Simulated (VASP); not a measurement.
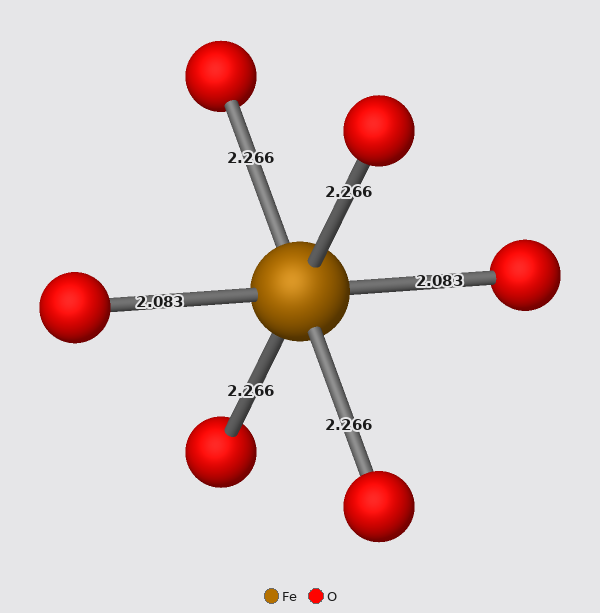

The surroundings of site Fe1 (at 0.000, 0.000, 0.000) in FeO in space group I4/mmm, with bond lengths in Å.

Source of the atomic positions: a cell listed in the Materials Project, as set up for an electronic-structure calculation.

```yaml
crystal:
  lattice:
    - [3.20421, 0.00000, 0.00000]
    - [0.00000, 3.20421, 0.00000]
    - [0.00000, 0.00000, 4.16678]
  atoms:
    - { symbol: Fe, position: [0.00000, 0.00000, 0.00000] }
    - { symbol: O, position: [0.00000, 0.00000, 0.50000] }
    - { symbol: Fe, position: [0.50000, 0.50000, 0.50000] }
    - { symbol: O, position: [0.50000, 0.50000, 0.00000] }
```

Bond valence s = exp((R0 − d)/b), R0 fitted to published crystal structures with b = 0.37 Å; R0 in Å: Fe2+–O 1.723.

Calculate the bond-valence sum of Fe1 from the bonds drawn.

2 × 0.378 + 4 × 0.230 = 1.68 v.u., against a formal valence of 2: underbonded (bonds long for this ion) by 0.32.

And over the whole structure?

```tsv
site	x, y, z	formal valence	bond-valence sum	difference
Fe1	0.000, 0.000, 0.000	+2	1.71	-0.29
O1	0.000, 0.000, 0.500	−2	1.71	-0.29
```

These sums include all anions within 5 Å. The global instability index (root mean square of the differences over all atoms) is 0.29 v.u.: above 0.2, which by the usual rule of thumb marks a strained structure, or a parameter that doesn't suit the bond. The cell was not relaxed for this table, and a volume that is off by a few per cent shifts all sums together.

Time and hardware: the PBE single point behind this (2 atoms in its input) took 79 s of wall time on one MPI rank of AMD EPYC 9R45 (Zen 5). Command: `mpirun -np 1 vasp_std > vasp.out`. The host was shared with other jobs, which can slow a run.
